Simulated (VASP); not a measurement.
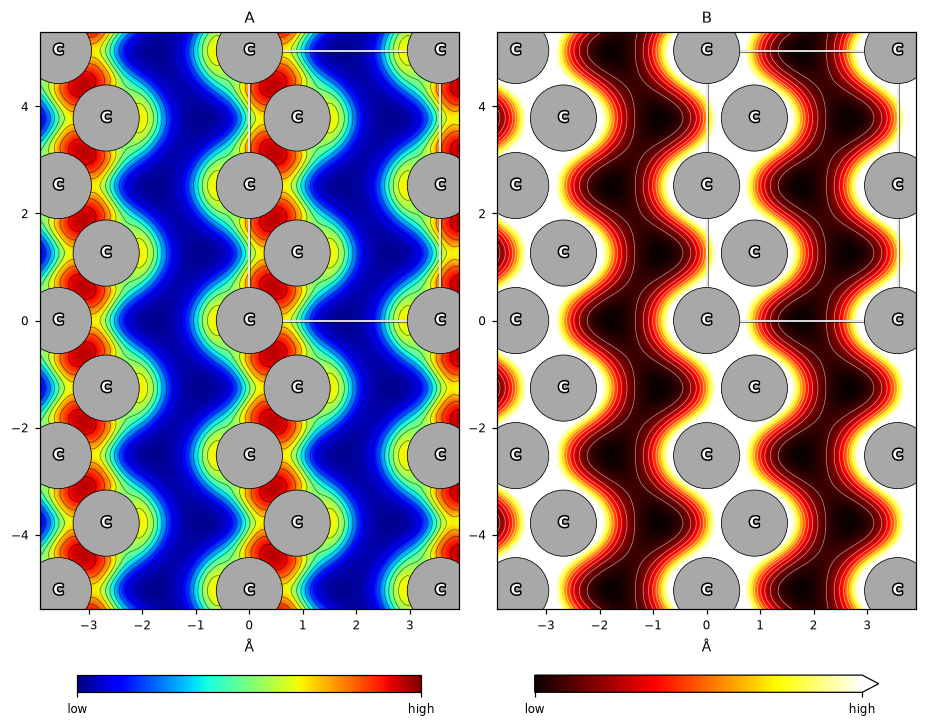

C: 2 fields on the (110) plane of the conventional cell, with unlabelled colour scales. Grey discs cover the atomic cores.

Space group Fd-3m; computed pressure about 2 GPa in this cell.

All numbers below come from VASP, Kohn-Sham DFT of a periodic cell, PBE, VASP PAW PBE potentials, recommended.

```
CELL_PARAMETERS angstrom
3.56674 0.00000 0.00000
0.00000 3.56674 0.00000
0.00000 0.00000 3.56674
ATOMIC_POSITIONS crystal
C 0.25000 0.25000 0.25000
C 0.75000 0.75000 0.25000
C 0.75000 0.25000 0.75000
C 0.25000 0.75000 0.75000
C 0.00000 0.00000 0.00000
C 0.50000 0.50000 0.00000
C 0.50000 0.00000 0.50000
C 0.00000 0.50000 0.50000
```

Question: The panels show electron localisation function and valence pseudo-density in some order. Assign them.

Answer: Panel A: electron localisation function. Panel B: valence pseudo-density. From the grid: C–C (1.54 Å): ρ at the midpoint is about 1.6 e/Å³; the ELF peaks at about 0.95 between the atoms (a covalent bond).

The PBE single point behind this (2 atoms in its input) needed 11 s of wall time on one MPI rank of Intel Xeon Platinum 8559C (Emerald Rapids). Command: `mpirun -np 1 vasp_std > vasp.out`. The host was shared with other jobs.
